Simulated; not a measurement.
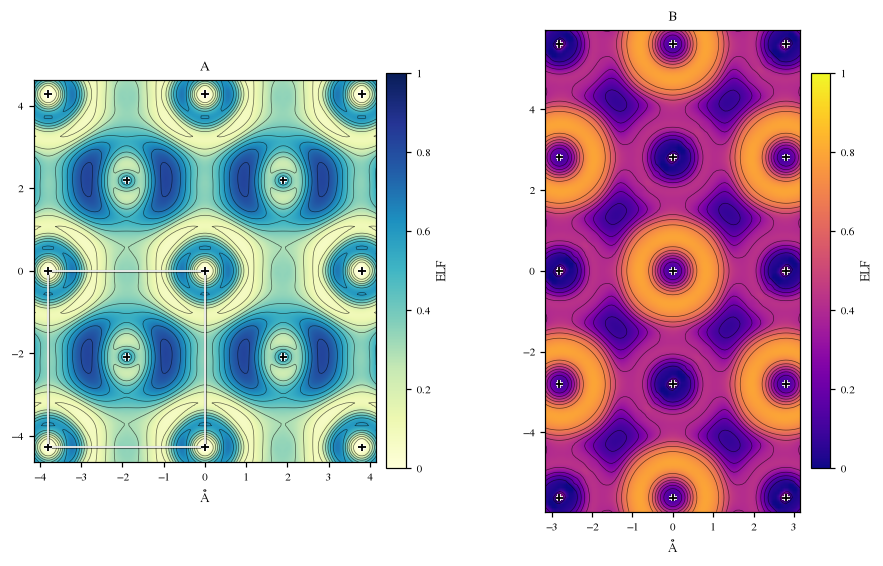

The ELF of 2 systems, each on a plane through atoms (crosses mark nuclei in the plane).

Computed with Kohn-Sham DFT of a periodic cell, PBE, built-in PAW.

System 1: TiSi, the (010) plane of the conventional cell. Space group Amm2; a cell that goes back to a database of computed crystals (as listed there, or changed since), not necessarily the ambient phase.

System 2: GeSe, the (001) plane of the conventional cell. Space group Fm-3m; a cell that goes back to a database of computed crystals (as listed there, or changed since), not necessarily the ambient phase.

```
CELL_PARAMETERS angstrom
5.61691 0.00000 0.00000
0.00000 5.61691 0.00000
0.00000 0.00000 5.61691
ATOMIC_POSITIONS crystal
Se 0.50000 0.00000 0.00000
Se 0.00000 0.50000 0.00000
Se 0.00000 0.00000 0.50000
Se 0.50000 0.50000 0.50000
Ge 0.00000 0.00000 0.00000
Ge 0.50000 0.50000 0.00000
Ge 0.50000 0.00000 0.50000
Ge 0.00000 0.50000 0.50000
```

Question: Match each panel to its system.

Answer: Panel A is system 1, TiSi: the plane holds Ti and Si. Ti–Si (2.82 Å): the ELF peaks at about 0.70 in the valence shell of Si, 1.0 Å from its nucleus, and is about 0.35 at the midpoint. Panel B is system 2, GeSe: the plane holds Se and Ge. Ge–Se (2.81 Å): the ELF is about 0.50 at the midpoint.

Of two timed runs behind this (PBE single point; inputs of 2 atoms), the shorter took 1.1 s of wall time and the longer 3 s, on 2 threads of Arm Neoverse V2. Launch command: `dft run input.yaml --threads 2 --pin off --max-ram 5632MiB --backend cpu --events-out ev --progress --plain --runs-dir out`. The hosts were shared, so the times are rough. The program was a development build.
